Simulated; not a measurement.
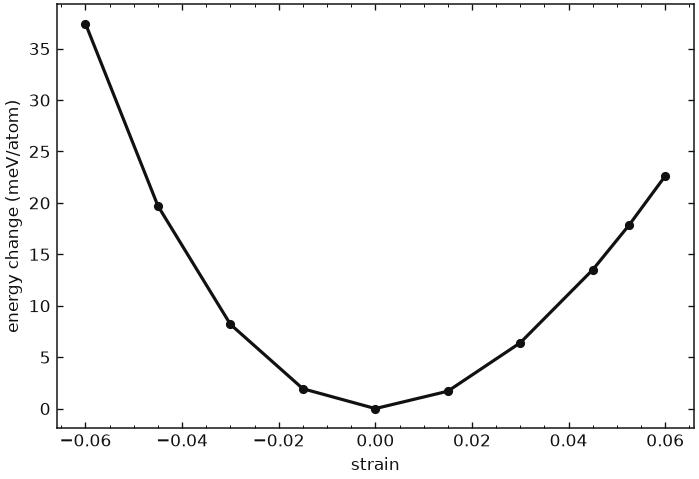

The plot gives the computed energy change against strain for MgO, space group Fm-3m (No. 225).

The given structure:
```xyz
2
Lattice="0.0000 2.1269 2.1269 2.1269 0.0000 2.1269 2.1269 2.1269 0.0000" Properties=species:S:1:pos:R:3 pbc="T T T"
Mg    0.0000    0.0000    0.0000
O     2.1269    2.1269    2.1269
```

Computed with an electronic-structure code: homogeneous strain of a crystal along one Voigt pattern with engineering shear, fractional coordinates fixed, by plane-wave density functional theory with PAW datasets, free energies less that of the undisturbed cell, pressure positive in compression; scalar-relativistic. Level: PBE, no spin polarisation.

- wave cutoff: 420 eV
- k mesh: 10×10×10
- occupations: Gaussian
- smearing width: 0.05 eV
- k shift: (0, 0, 0) (mesh steps)
- start: relaxed
- strain pattern: (0, 0, 1, 0, 0, 0) (xx yy zz yz xz xy with engineering shear)

From this curve and the settings, what does the calculation give for the tensile stress summed over the strain pattern, pressure and gap on the k mesh at the same points?

The tensile stress summed over the strain pattern rises from −23.6 GPa at strain −0.0600 to 11.1 GPa at 0.0600, and changes sign near 0.000. The pressure falls from 11.9 GPa at strain −0.0600 to −6.9 GPa at 0.0600, and changes sign near 0.000. The gap on the k mesh stays open and runs from 4.988 eV at strain −0.0600 to 3.849 eV at 0.0600.

| strain | tensile stress summed over the strain pattern (GPa) | pressure (GPa) | gap on the k mesh (eV) |
| --- | --- | --- | --- |
| −0.0600 | −23.6 | 11.9 | 4.988 |
| −0.0450 | −16.0 | 8.3 | 4.855 |
| −0.0300 | −9.7 | 5.1 | 4.722 |
| −0.0150 | −4.4 | 2.4 | 4.591 |
| 0.0000 | 0.0 | 0.0 | 4.460 |
| 0.0150 | 3.6 | −2.1 | 4.301 |
| 0.0300 | 6.6 | −3.9 | 4.146 |
| 0.0450 | 9.1 | −5.5 | 3.995 |
| 0.0525 | 10.1 | −6.2 | 3.921 |
| 0.0600 | 11.1 | −6.9 | 3.849 |

Time and hardware: 10 of the runs behind this (PBE single point; inputs of 2 atoms) needed 1.8 to 3 s of wall time each (median 2.3 s), on one thread of Arm Neoverse N1. Launch command: `dft run input.yaml --threads 1 --pin off --max-ram 2560MiB --backend cpu --events-out ev --progress --plain --runs-dir out`. The hosts were shared, so the times are rough. The program was a development build.
